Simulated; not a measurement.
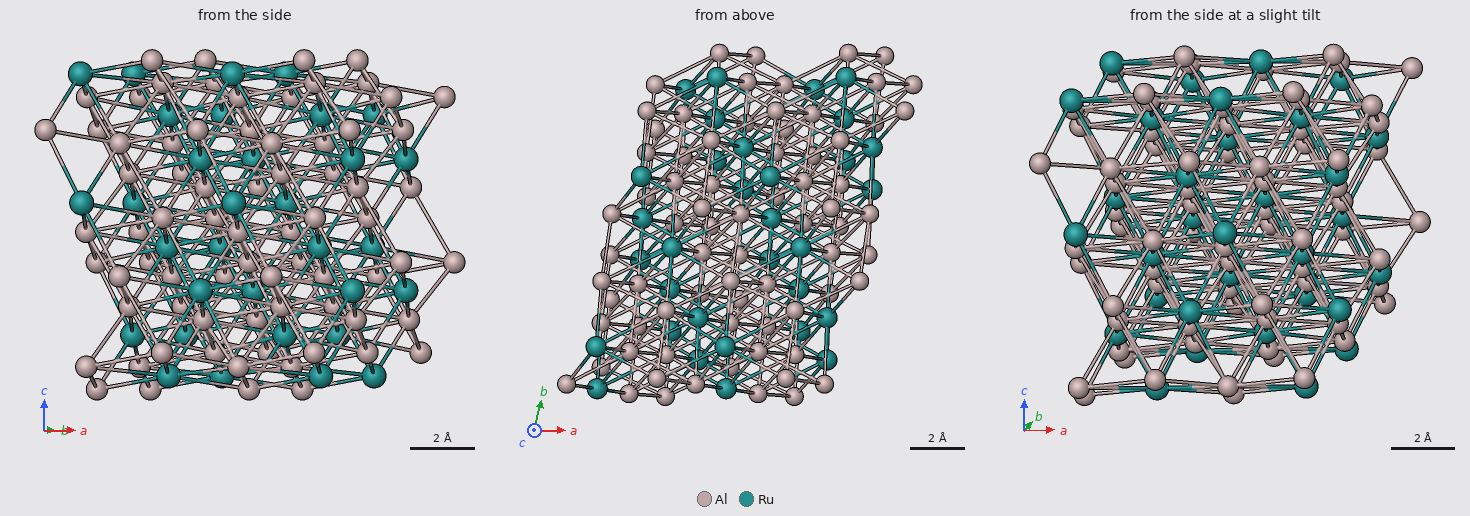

A ball-and-stick picture of a periodic slab, seen from the side, from above and from the side at a slight tilt. The surface normal points up in side views; the vacuum is left out. 2×2 cells are drawn in the plane, with atoms at the edges repeated.

The cell holds 16 Al, 8 Ru. The slab was cut from bulk Al2Ru (I4/mmm).

How far does the slab extend along the normal?

Answer. About 10 Å from the lowest to the highest atom.

Which lattice plane is parallel to the surface?

Answer. (2 1 1).

The calculation used DFT PBE, scalar-relativistic, plane waves, PAW, with wavefunction cutoff 420 eV, an 8×6×1 mesh of k-points, Gaussian smearing of 0.1 eV, no spin polarisation.

Predict the work functions of both surfaces.

Answer. 4.26 eV on both faces.

The model was built from a structure based on an entry of the Materials Project, from which, or from its relaxed cell, a slab was cut. The atoms were relaxed in a fixed cell with DFT PBE, scalar-relativistic, plane waves, PAW.

The PBE relaxation behind this (24 atoms in its input) took 16 min of wall time on 2 threads of AMD EPYC 7R43 (Zen 3), with a peak memory of 2.4 GiB. The host was shared with other jobs. The program was a development build.
